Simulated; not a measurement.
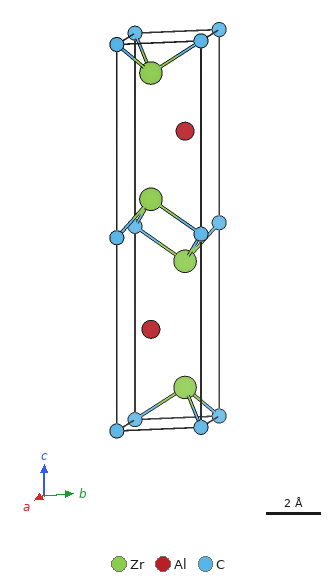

Normal modes of a crystal of Zr$_{2}$AlC, space group P6₃/mmc (No. 194), at the zone centre. Style: ball-and-stick. Shown: the cell of the calculation, slightly off an axis. Only the shorter bonds are drawn.

Level of theory: DFT PBE, scalar-relativistic, plane waves, PAW. (plane-wave cutoff 420 eV; k-point mesh 12 × 12 × 4; occupations fermi dirac; smearing width 0.15 eV; no spin polarisation)

The frequencies depend somewhat on the k-mesh and the smearing.

Question: List the optical modes.

Answer: The calculation's cell holds 8 atoms, so there are 21 optical modes, in 14 levels. The optical modes span 2E₂u + 2B₂u + 2E₂g + 2E₁u + E₁g + 2B₁g + A₁g + 2A₂u. No level is unstable.

```tsv
level	symmetry	frequency (cm⁻¹)	activity
1	E₂u	66	silent
2	B₂u	103	silent
3	E₂g	137	Raman-active
4	E₁u	160	infrared-active
5	E₁g	178	Raman-active
6	E₂g	186	Raman-active
7	B₁g	214	silent
8	A₁g	246	Raman-active
9	A₂u	287	infrared-active
10	B₁g	308	silent
11	A₂u	511	infrared-active
12	B₂u	515	silent
13	E₁u	557	infrared-active
14	E₂u	558	silent
```

In this calculation the crystal has no gap, so free carriers would screen its infrared response.

The modes drawn as arrows (one member of each degenerate set), 6 of the levels:

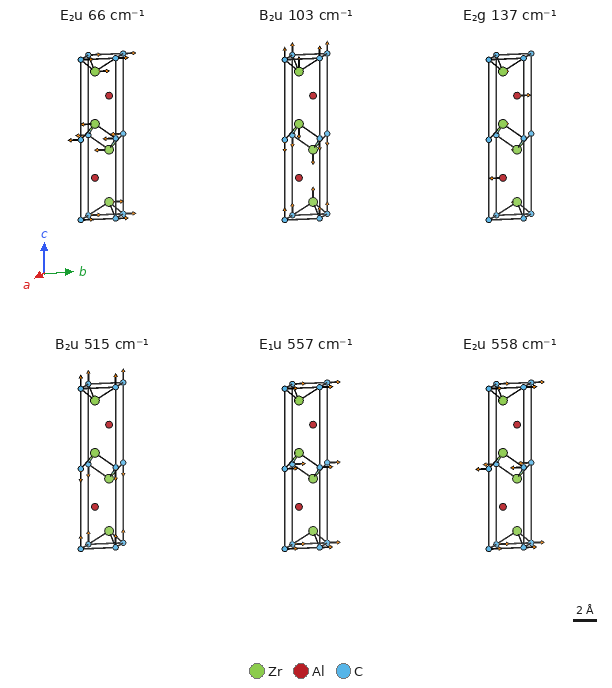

Cost: the PBE phonon run behind this took 4.4 min of wall time on one thread of AMD EPYC 9R45 (Zen 5), with a peak memory of 1.6 GiB. The command was `dft run input.yaml --threads 1 --pin off --max-ram 2560MiB --backend cpu --events-out ev --progress --plain --runs-dir out`. The host was shared with other jobs. The program was a development build.
